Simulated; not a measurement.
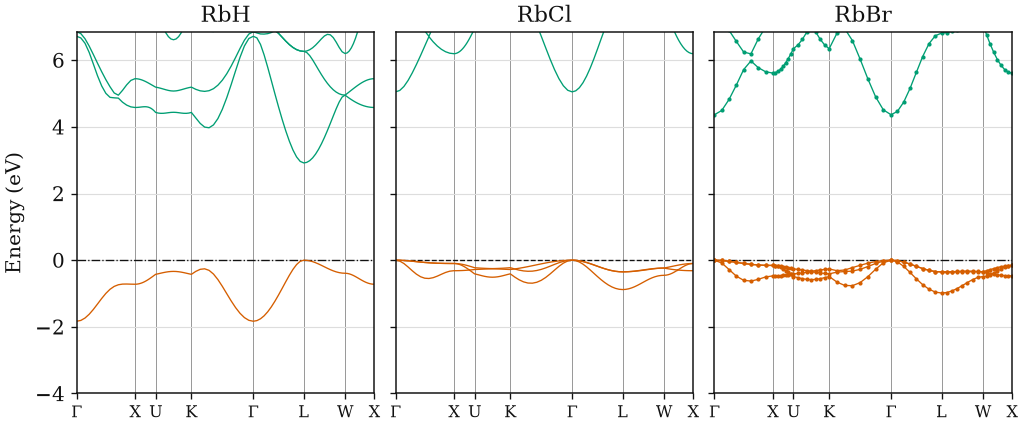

Band structures of three compounds with space group Fm-3m and 2 atoms in the cell that differ in one element, each in its own cell. Zero is the valence-band top, or the Fermi level for a metal. DFT, PBE, PAW with the program's default frozen-core files, scalar-relativistic, no spin polarisation.

How do the gaps compare?

Gaps along the path: RbH 2.92 eV (direct), at 27.5 Å³ per atom; RbCl 5.05 eV (direct), at 35.1 Å³ per atom; RbBr 4.36 eV (direct), at 40.3 Å³ per atom.

Time and hardware: 3 timed runs behind this took 9.2 to 24 s of wall time each, on one thread of Intel Xeon Platinum 8259CL (Skylake/Cascade Lake) or Intel Xeon Platinum 8488C (Sapphire Rapids), where recorded. Some shared hosts; development build.
